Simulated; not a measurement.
LiBH4

Space group Ama2. The cell comes from a database of computed structures, not from a measurement.

The calculation's input:

```
crystal:
  lattice:
    - [6.395167, 0.0, 0.0]
    - [0.0, 2.815843, 2.789496]
    - [0.0, -2.815843, 2.789496]
  atoms:
    - { symbol: Li, position: [0.5, 0.005481, 0.005481] }
    - { symbol: Li, position: [0.0, 0.005481, 0.005481] }
    - { symbol: B, position: [0.75, 0.514749, 0.981264] }
    - { symbol: B, position: [0.25, 0.981264, 0.514749] }
    - { symbol: H, position: [0.594836, 0.52733, 0.163225] }
    - { symbol: H, position: [0.405164, 0.163225, 0.52733] }
    - { symbol: H, position: [0.905164, 0.52733, 0.163225] }
    - { symbol: H, position: [0.094836, 0.163225, 0.52733] }
    - { symbol: H, position: [0.75, 0.738911, 0.773245] }
    - { symbol: H, position: [0.25, 0.773245, 0.738911] }
    - { symbol: H, position: [0.75, 0.256414, 0.810946] }
    - { symbol: H, position: [0.25, 0.810946, 0.256414] }
basis:
  ecutwfc: 420
  fft_grid_basis: typed
kpoints:
  mp_grid: { grid: [6, 8, 8] }
hamiltonian:
  xc: pbe
  pseudopotentials: { kind: paw }
scf:
  occupations: { method: gaussian, width: 0.05 }
output:
  forces: true
  stress: true
  eigenvalues: true
  bader: true
  write_density: true
  volumetric_format: npy
  elf: true
```

Command:

```sh
dft run input.yaml --threads 4 --pin off --max-ram 8192MiB --backend cpu --events-out ev --progress --plain --runs-dir out
```

The picture shows the conventional cell (a = 6.40 Å, b = 5.63 Å, c = 5.58 Å, α = 90.00°, β = 90.00°, γ = 90.00°).

The calculation used DFT PBE, scalar-relativistic, plane waves, PAW.

### What will a map of ρ − Σ ρ(atoms) show?

B–H (1.22 Å): Δρ is +0.36 e/Å³ at the midpoint (inside or at the edge of a masked core, so read it with care).
- H–Li (2.04 Å): Δρ is −0.007 e/Å³ at the midpoint (close to a masked core, so read it with care).
- B–Li (2.52 Å): Δρ is about zero at the midpoint, so little or no bond charge builds up halfway.
- Li–Li (3.20 Å): Δρ is −0.03 e/Å³ at the midpoint.
- Over the whole cell, outside the masked cores, the largest gain lies at the edge of the masked cores of B and H, and the largest loss, 0.08 e/Å³, lies 0.8 Å from a boron nucleus and 1.2 Å from a hydrogen one.
- The rearranged charge, half the integral of |Δρ|, is about 0.16 e an atom.
- Bader charges: Li +0.90, B +1.63 and H −0.63 e.

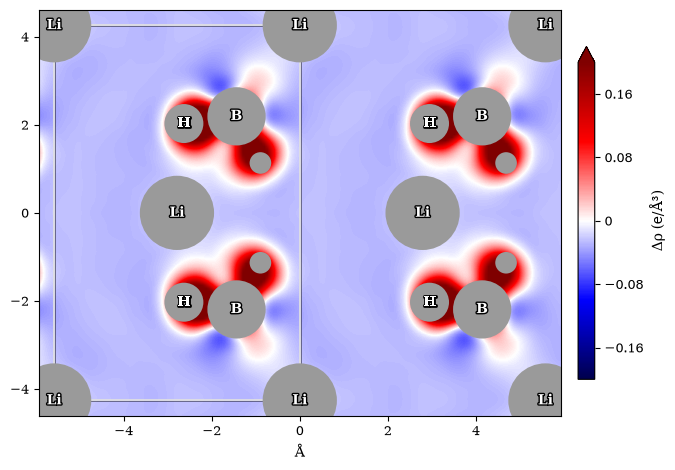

Computed deformation density: a map on the (110) plane of the conventional cell, with grey discs over the atomic cores.

Cores are masked to 0.8 Å (Li), 0.7 Å (B) and 0.4 Å (H).

The plotted fields are those of the smooth pseudo-waves, so they aren't physical inside the PAW spheres.

Cost: the run behind this (12 atoms in its input) took 55 s of wall time on 4 threads of Arm Neoverse N1, with a peak memory of 0.46 GiB. The host was shared, so the time is rough. The program was a development build.
